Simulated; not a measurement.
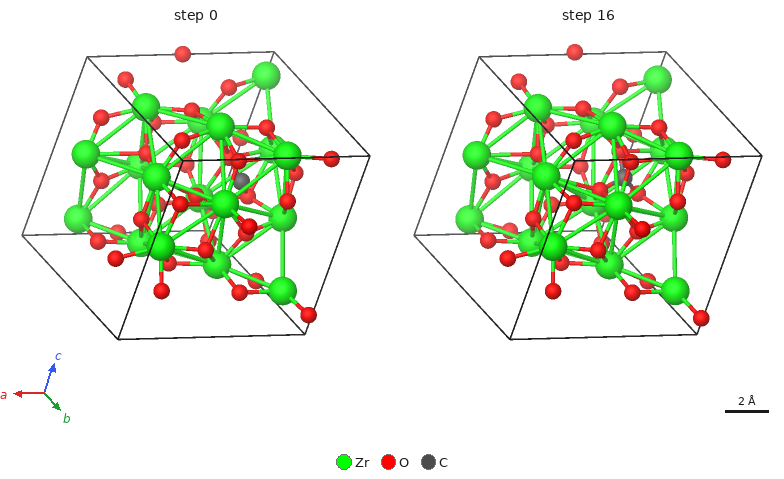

The structure of a defect cell of composition Zr$_{16}$CO$_{32}$ (cell charge +3) before (left) and after (right) a relaxation, at one scale.

The picture is a ball-and-stick view of the cell of the calculation (origin shifted), seen from a free direction.

Case: C interstitial, charge +3, atoms relaxed at the host's cell.

Level of theory: DFT PBE, scalar-relativistic, plane waves, PAW. Settings: plane-wave cutoff 420 eV; k-point mesh 2 × 2 × 2; occupations gaussian; smearing width 0.01 eV; mesh shifted by (0.5, 0.5, 0.5); collinear spin; atoms relaxed in a fixed cell; force threshold 0.025 eV/Å; at most 45 steps.

What changed between the two?

Answer. The energy falls by 1.674 eV per cell of the calculation in 12 accepted moves (16 points after the start). Largest force component: 1.8 eV/Å at the start, 0.015 eV/Å at the end. The line search rejected the trial steps at points 8, 11, 13 of the run, counted from 0. 1 step only repeated the SCF at the same geometry. An O atom moves most: 0.65 Å along [−3 −1 1]. By element the largest moves are O 0.65 Å, C 0.49 Å, Zr 0.28 Å. The lattice vectors keep their values. Among the contacts that change: C–O 2.341 → 1.376 Å, O–Zr 2.226 → 2.845 Å, Zr–Zr 3.887 → 4.290 Å, Zr–Zr 3.701 → 4.066 Å. New near contacts form, among them: C–O (2.34 → 1.38 Å). Among the angles between lasting bonds that change: Zr–O–Zr 103.8° → 121.1°, Zr–O–C 88.5° → 105.3°, Zr–O–Zr 108.1° → 93.4°. The run took 16 min on 4 threads of Intel(R) Xeon(R) Platinum 8375C CPU @ 2.90GHz (Ice Lake) (shared host), peak memory 3.1 GiB.

Limits of the set-up: the cell is charged, on a uniform background, and energies carry no finite-size correction.
